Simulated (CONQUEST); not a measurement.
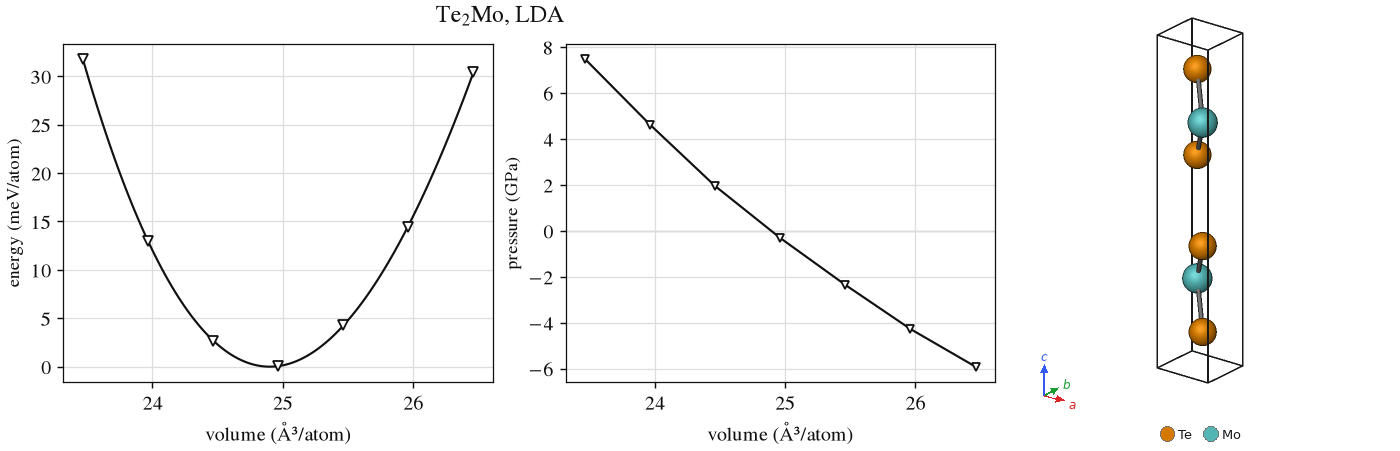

The plot gives the computed energy and pressure against volume for Te₂Mo, space group P6_3/mmc (No. 194). The conventional cell is drawn beside the plot.

The given structure:
```
Te Mo
1.0
     3.51820    0.00000    0.00000
     0.00000    6.09370    0.00000
     0.00000    0.00000   13.97360
Te Mo
8 4
Direct
  0.00000 0.33333 0.62100
  0.50000 0.83333 0.62100
  0.00000 0.66667 0.12100
  0.50000 0.16667 0.12100
  0.00000 0.33333 0.87900
  0.50000 0.83333 0.87900
  0.00000 0.66667 0.37900
  0.50000 0.16667 0.37900
  0.00000 0.33333 0.25000
  0.50000 0.83333 0.25000
  0.00000 0.66667 0.75000
  0.50000 0.16667 0.75000
```

Calculation (CONQUEST 1.3): DFT in numerical atomic orbitals with pseudopotentials, no spin polarisation; energies at scaled volumes of the given cell, shape and fractions fixed, counted from the fit's minimum, third-order Birch-Murnaghan fit. Level: LDA.

- k mesh: 4×3×1
- occupations: Fermi–Dirac
- smearing width: 0.05 eV
- potentials: PseudoDojo NC LDA
- program settings: basis DZP, grid points 36,60,144

Q: How stiff is the solid, and where is its volume at rest?

A: A third-order Birch–Murnaghan fit gives V0 = 24.90 Å³/atom, B0 = 111 GPa and B′ = 4.4.

Q: Read off the course of the pressure.

A: It falls from 7.48 GPa at volume 23.47 Å³/atom to −5.91 GPa at 26.46 Å³/atom, and changes sign near 24.90 Å³/atom.

Limits of the calculation: coarse k mesh; the atomic fractions, and in a volume scan the shape, are frozen while scaling, which makes layered, chain and framework solids too stiff.

The LDA equation of state behind this took 26 min (wall time) on one thread of Intel Xeon Platinum 8175M (Skylake/Cascade Lake). The host was shared, so the time is rough.
